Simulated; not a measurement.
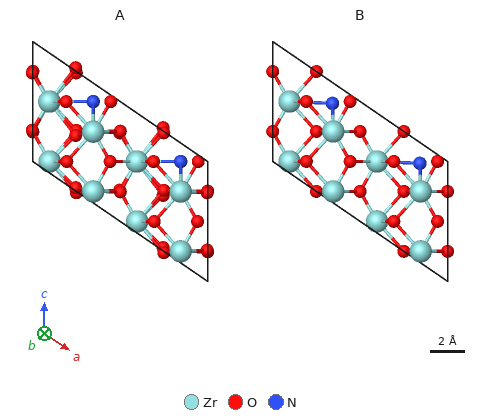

Two geometries of a defect cell of composition Zr₈NO₁₆, drawn at one scale. One is the start of a relaxation, the other its converged end. The picture is a ball-and-stick view of the conventional cell (2 times the calculation's cell) (origin shifted), seen along the b axis. Lengths and directions refer to the drawn axes.

Method: DFT PBE, scalar-relativistic, plane waves, PAW. Settings: plane-wave cutoff 420 eV; k-point mesh 2 × 2 × 2; occupations gaussian; smearing width 0.02 eV; collinear spin; atoms relaxed in a fixed cell; force threshold 0.02 eV/Å; at most 60 steps.

Which of the two is the end point?

Answer. Structure A is the relaxed one. Case: N interstitial, charge +0, atoms relaxed. Over 5 geometry steps the energy falls by 1.208 eV per cell of the calculation. Largest force component: 3.1 eV/Å at the start, 0.0023 eV/Å at the end. The atom that moves furthest is an O atom (0.25 Å roughly along −c). By element the largest moves are O 0.25 Å, N 0.12 Å, Zr 0.02 Å. The cell stays as it was. Near-neighbour distances that change, for instance: O–Zr 2.431 → 2.230 Å, O–Zr 2.431 → 2.597 Å, N–Zr 2.479 → 2.568 Å, O–Zr 2.077 → 2.160 Å. Among the angles between lasting bonds that change: Zr–O–Zr 109.1° → 115.6°, Zr–O–Zr 109.1° → 102.8°, Zr–N–Zr 175.1° → 180.0°.

Limits of the set-up: the periodic images lie only 7.2 Å apart, so the values are limited by the cell's size.

Cost: the PBE relaxation behind this (25 atoms in its input) took 61 s of wall time on 4 threads of Arm Neoverse V2, with a peak memory of 1.3 GiB. Command: `dft run input.yaml --threads 4 --pin off --max-ram 10240MiB --backend cpu --events-out ev --progress --plain --runs-dir out`. The host was shared, and the program was a development build.
